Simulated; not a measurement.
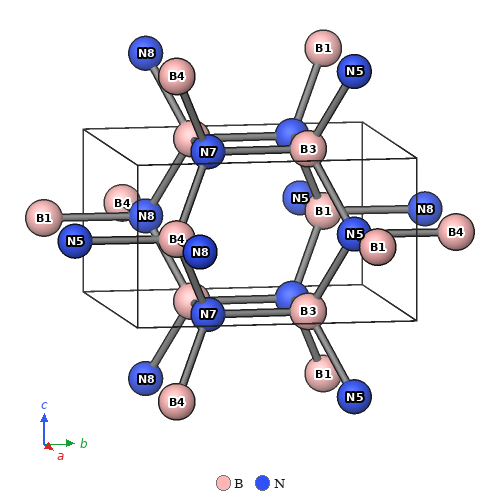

The system is BN (P4_2/mnm, No. 136; 8 atoms in the cell); the picture shows the reference structure. 
- The energy is mapped over two homogeneous strains (x along [1 0 0], y along [0 1 0], z along [0 0 1] of the conventional cell).
- First axis: engineering shear strain xz. Second axis: normal strain along z.
- Nothing is relaxed (fractional coordinates fixed).
- The scan uses a 9 × 9 grid; 45 points were computed and 36 follow by symmetry.
- Points are written as (first, second).
- Energies: meV/atom, counted from the lowest grid point.
- Computed with DFT PBE, scalar-relativistic, plane waves, PAW. Settings: cutoff 520 eV, k-mesh 6×6×10 in the order of the run's cell vectors, gaussian smearing 0.05 eV, no spin polarisation.

Its coordinates:

```
CELL_PARAMETERS angstrom
4.42268 0.00000 0.00000
0.00000 4.42268 0.00000
0.00000 0.00000 2.54919
ATOMIC_POSITIONS crystal
B 0.17428 0.82572 0.50000
B 0.32572 0.32572 0.00000
B 0.67428 0.67428 0.00000
B 0.82572 0.17428 0.50000
N 0.81261 0.81261 0.50000
N 0.31261 0.68739 0.00000
N 0.68739 0.31261 0.00000
N 0.18739 0.18739 0.50000
```

The input of one point:

```yaml
crystal:
  lattice:
    - [4.4226829661, 0.0, 0.0]
    - [0.0, 4.4226829661, 0.0]
    - [0.0, 0.0, 2.5491935092]
  atoms:
    - { symbol: B, position: [0.1742811368, 0.8257188632, 0.5] }
    - { symbol: B, position: [0.3257188632, 0.3257188632, 0.0] }
    - { symbol: B, position: [0.6742811368, 0.6742811368, 0.0] }
    - { symbol: B, position: [0.8257188632, 0.1742811368, 0.5] }
    - { symbol: "N", position: [0.8126115048, 0.8126115048, 0.5] }
    - { symbol: "N", position: [0.3126115048, 0.6873884952, 0.0] }
    - { symbol: "N", position: [0.6873884952, 0.3126115048, 0.0] }
    - { symbol: "N", position: [0.1873884952, 0.1873884952, 0.5] }
basis:
  ecutwfc: 520.0
kpoints:
  mp_grid: { grid: [6, 6, 10] }
hamiltonian:
  xc: pbe
  pseudopotentials: { kind: paw, paw: { folder: soft_1 } }
scf:
  occupations: { method: gaussian, width: 0.05 }
output:
  forces: true
  stress: true
  eigenvalues: true
```

Range: engineering shear strain xz from −14.0 to 14.0 %; normal strain along z from −11.00 to 11.00 %.

> What will the energy surface look like?

The lowest grid point is at (0.0 %, 0.00 %). It is the only kind of minimum in the scanned range. The highest grid point, (−14.0 %, −11.00 %), lies 469 meV/atom above the lowest. Round the minimum the two coordinates are nearly uncoupled. The gap on the k-mesh is 4.8 eV at the lowest point and runs from 3.9 to 4.8 eV over the map.

| normal strain along z ↓, engineering shear strain xz → | −14.0 | −10.5 | −7.0 | −3.5 | 0.0 | 3.5 | 7.0 | 10.5 | 14.0 |
| --- | --- | --- | --- | --- | --- | --- | --- | --- | --- |
| 11.00 | 281 | 236 | 204 | 185 | 178 | 185 | 204 | 236 | 281 |
| 8.25 | 216 | 168 | 134 | 113 | 107 | 113 | 134 | 168 | 216 |
| 5.50 | 166 | 115 | 79 | 58 | 50 | 58 | 79 | 115 | 166 |
| 2.75 | 137 | 83 | 44 | 21 | 13 | 21 | 44 | 83 | 137 |
| 0.00 | 132 | 74 | 33 | 8 | 0 | 8 | 33 | 74 | 132 |
| −2.75 | 156 | 94 | 50 | 24 | 15 | 24 | 50 | 94 | 156 |
| −5.50 | 216 | 150 | 102 | 74 | 65 | 74 | 102 | 150 | 216 |
| −8.25 | 317 | 246 | 196 | 165 | 155 | 165 | 196 | 246 | 317 |
| −11.00 | 469 | 392 | 338 | 305 | 294 | 305 | 338 | 392 | 469 |

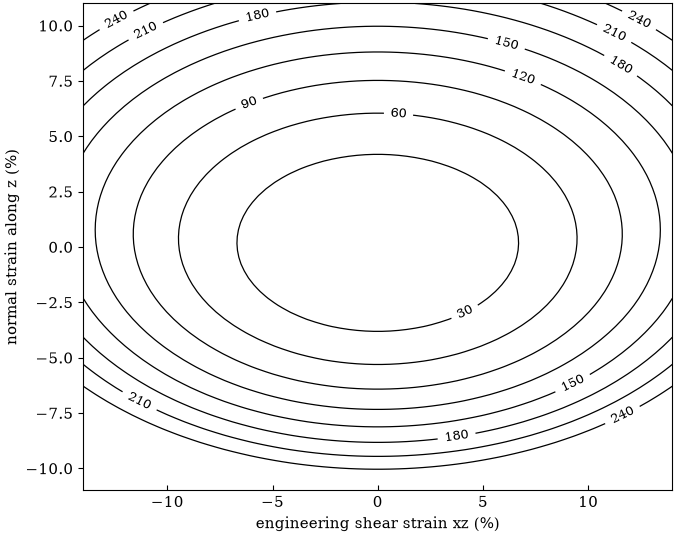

In the figure: contour lines labelled in meV/atom (none above 240). Between grid points the surface is interpolated.

The whole map (45 points run) took 8.7 min on 2 threads of Arm Neoverse N1 (shared host).
